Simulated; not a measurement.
Cell and atoms:

```cif
data_structure
_symmetry_space_group_name_H-M 'P 1'
_symmetry_Int_Tables_number 1
_cell_length_a 5.6574
_cell_length_b 5.6574
_cell_length_c 26.5024
_cell_angle_alpha 90.000
_cell_angle_beta 90.000
_cell_angle_gamma 90.000
_cell_volume 848.25
loop_
_atom_site_label
_atom_site_type_symbol
_atom_site_symmetry_multiplicity
_atom_site_Wyckoff_symbol
_atom_site_fract_x
_atom_site_fract_y
_atom_site_fract_z
_atom_site_occupancy
Li1 Li 1 a 0.25000 0.25000 0.31165 1
Li2 Li 1 a 0.25000 0.75000 0.31165 1
Li3 Li 1 a 0.75000 0.25000 0.31165 1
Li4 Li 1 a 0.75000 0.75000 0.31165 1
F1 F 1 a 0.50000 0.50000 0.31165 1
F2 F 1 a 0.50000 0.00000 0.31165 1
F3 F 1 a 0.00000 0.50000 0.31165 1
F4 F 1 a 0.00000 0.00000 0.31165 1
Li5 Li 1 a 0.50000 0.50000 0.38713 1
Li6 Li 1 a 0.50000 0.00000 0.38713 1
Li7 Li 1 a 0.00000 0.50000 0.38713 1
Li8 Li 1 a 0.00000 0.00000 0.38713 1
F5 F 1 a 0.75000 0.75000 0.38713 1
F6 F 1 a 0.75000 0.25000 0.38713 1
F7 F 1 a 0.25000 0.75000 0.38713 1
F8 F 1 a 0.25000 0.25000 0.38713 1
Li9 Li 1 a 0.75047 0.74896 0.46321 1
Li10 Li 1 a 0.75080 0.25099 0.46318 1
Li11 Li 1 a 0.24972 0.74941 0.46315 1
Li12 Li 1 a 0.24933 0.25056 0.46321 1
F9 F 1 a 0.99927 0.00042 0.46284 1
F10 F 1 a 0.99961 0.49962 0.46312 1
F11 F 1 a 0.50088 0.00068 0.46263 1
F12 F 1 a 0.50059 0.49928 0.46286 1
Li13 Li 1 a 0.99904 0.99960 0.53701 1
Li14 Li 1 a 0.00127 0.50113 0.53911 1
Li15 Li 1 a 0.50086 0.00028 0.53624 1
Li16 Li 1 a 0.49960 0.49891 0.53730 1
F13 F 1 a 0.25046 0.24854 0.54040 1
F14 F 1 a 0.25167 0.75158 0.53827 1
F15 F 1 a 0.74978 0.24969 0.54059 1
F16 F 1 a 0.74881 0.75034 0.54054 1
C1 C 1 a 0.40652 0.90777 0.65146 1
I1 I 1 a 0.14447 0.63815 0.66479 1
H1 H 1 a 0.55340 0.82538 0.63125 1
H2 H 1 a 0.32251 0.04719 0.62926 1
H3 H 1 a 0.46201 0.97327 0.68835 1
```

Q: What would you see if this were drawn?

A: Formula: Li₁₆H₃C IF₁₆. It has 37 atoms to the cell (16 Li, 3 H, 1 C, 1 I, 16 F). The C atoms are each bonded to three H and one I in a distorted tetrahedral arrangement (1.09 Å to H, 2.16 Å to I). Each I atom has one C at 2.16 Å around it. The neighbours of H is one C at 1.09 Å.

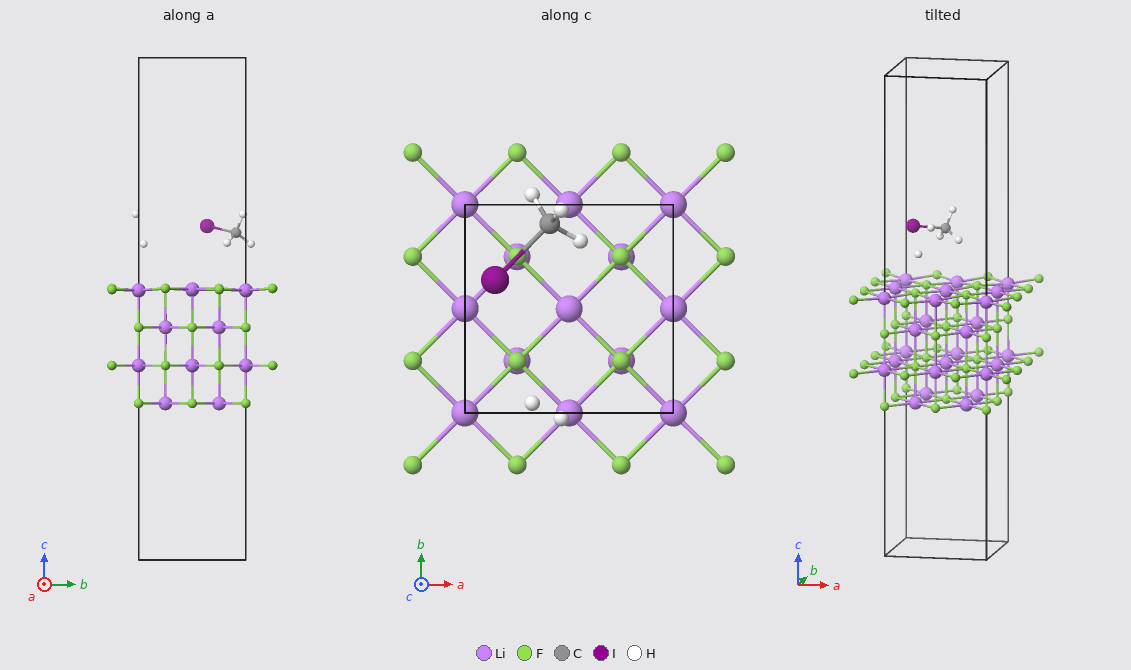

A ball-and-stick picture of a crystal structure, seen along the a axis, along the c axis and slightly off an axis. The outline marks the simulation cell. Some atoms of the next cells are drawn as well. Colours: lithium purple, hydrogen white, carbon grey, iodine pink, fluorine green.

Its origin is a structure based on an entry of the Crystallography Open Database, from which, or from its relaxed cell, a slab was cut and an adsorbate added. Earlier steps of the study may have refined or changed the cell and positions. It was run through an electronic-structure code as a DFT input.

The PBE+D3(BJ) single point behind this (37 atoms in its input) took 29 s (wall time) on 4 threads of Arm Neoverse V1, with a peak memory of 2.3 GiB. Launch command: `dft run input.yaml --threads 4 --pin off --max-ram 10240MiB --backend cpu --events-out ev --progress --plain --runs-dir out`. The host was shared with other jobs. The program was a development build.
